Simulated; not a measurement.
NaVS₂

The calculation's input:

```
crystal:
  lattice:
    - [3.5491938554, 0.0, 0.0]
    - [-3.5491938554, 6.1473840834, 0.0]
    - [0.0, 0.0, 6.688047]
  atoms:
    - { symbol: Na, position: [0.0, 0.0, 0.5] }
    - { symbol: V, position: [0.0, 0.0, 0.0], spin: 2.0 }
    - { symbol: S, position: [0.6666666667, 0.1666666667, 0.797958] }
    - { symbol: S, position: [0.3333333333, 0.3333333333, 0.202042] }
    - { symbol: Na, position: [0.0, 0.5, 0.5] }
    - { symbol: V, position: [0.0, 0.5, 0.0], spin: -2.0 }
    - { symbol: S, position: [0.6666666667, 0.6666666667, 0.797958] }
    - { symbol: S, position: [0.3333333333, 0.8333333333, 0.202042] }
basis:
  ecutwfc: 500
kpoints:
  mp_grid: { grid: [12, 6, 6] }
hamiltonian:
  xc: r2scan
scf:
  occupations: { method: gaussian, width: 0.1 }
  lower_state_search: "off"
output:
  forces: true
  stress: true
  eigenvalues: true
  populations: true
  write_density: true
  write_potential: true
  elf: true
  volumetric_format: npy
magnetization:
  spin_polarized: true
```

Launched as:

```sh
dft run input.yaml --threads 1 --pin off --max-ram 2560MiB --backend cpu --events-out ev --progress --plain --runs-dir out
```

Below, planes, directions and counts refer to the cell of the magnetic structure (a = 6.15 Å, b = 3.55 Å, c = 6.69 Å, α = 90.00°, β = 90.00°, γ = 90.00°).

Space group P-3m1; a structure from a database of computed crystals, not necessarily the ambient phase; spin-polarised.

All numbers below come from DFT r2SCAN, scalar-relativistic, plane waves, PAW.

Core electrons are frozen (PAW), and the valence fields are smoothed inside the atomic spheres.

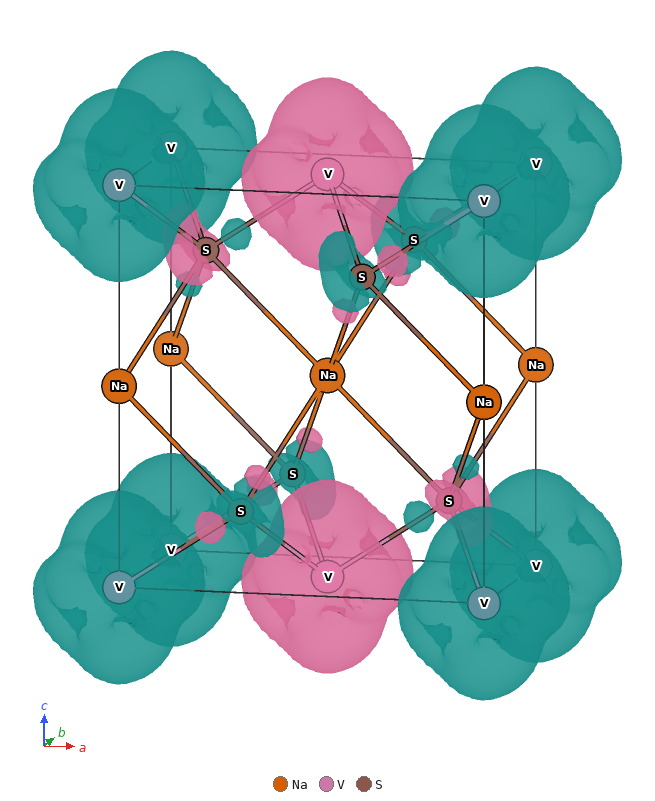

Figure 1. Isosurfaces of the magnetisation density (up minus down) at +0.02 (teal) and −0.02 e/Å³ (pink), seen slightly off an axis. Sticks mark near contacts.

**Where is the spin, and how is it ordered?**

The spin density sits on V: +1.7 μB and −1.7 μB in one cell of 8 atoms: antiferromagnetic in this solution, which needn't be the ground state, with some nearest magnetic neighbours parallel and some opposed. The cell of the calculation (8 atoms) carries 0.0 μB of net spin moment.

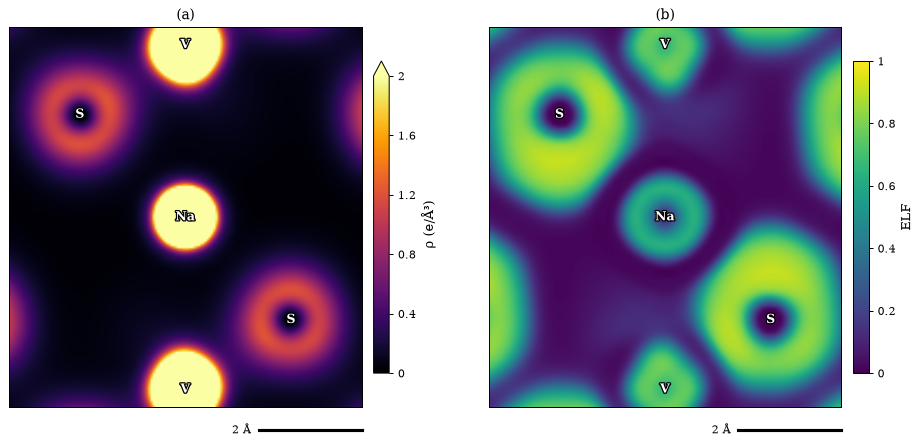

Figure 2. (a) valence charge density (pseudo); (b) ELF on the (010) plane of the cell of the magnetic structure.

**Interpret the plot.**

- The plane passes through Na, V and S nuclei.
- V–S (2.45 Å): the density is about 0.44 e/Å³ at the midpoint; the ELF peaks at about 0.90 in the valence shell of S, 0.8 Å from its nucleus, and is about 0.55 at the midpoint.
- Na–S (2.86 Å): the density is about 0.14 e/Å³ at the midpoint; the ELF peaks at about 0.85 in the valence shell of S, 0.9 Å from its nucleus, and falls to about 0 next to Na; an ionic contact with no shared pair.
- Between the atoms the lowest density in this plane is 0.02 e/Å³.
- The features right at Na and V lie inside the PAW spheres, where the map follows smoothed inner orbitals and isn't to be read closely.

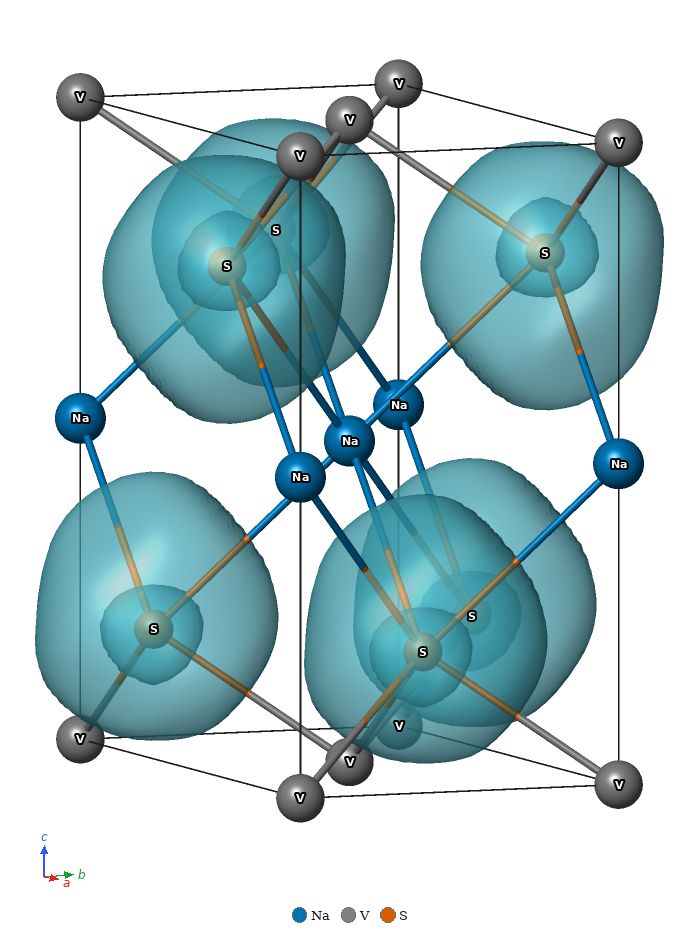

Figure 3. Isosurface of the electron localisation function at 0.65 (cyan), seen slightly off an axis. Only the valence region is drawn (cores and ρ < 0.01 e/Å³ removed). Sticks mark near contacts.

**What do the ELF domains correspond to?**

The ELF exceeds this value in four regions wrapped around S (the valence shell of each), counted in one cell of 8 atoms. Regions shared between cells count once.

The r2SCAN single point behind this (8 atoms in its input) needed 6.6 min (wall time) on one thread of Arm Neoverse V1, with a peak memory of 1.6 GiB. The host was shared, and the program was a development build.
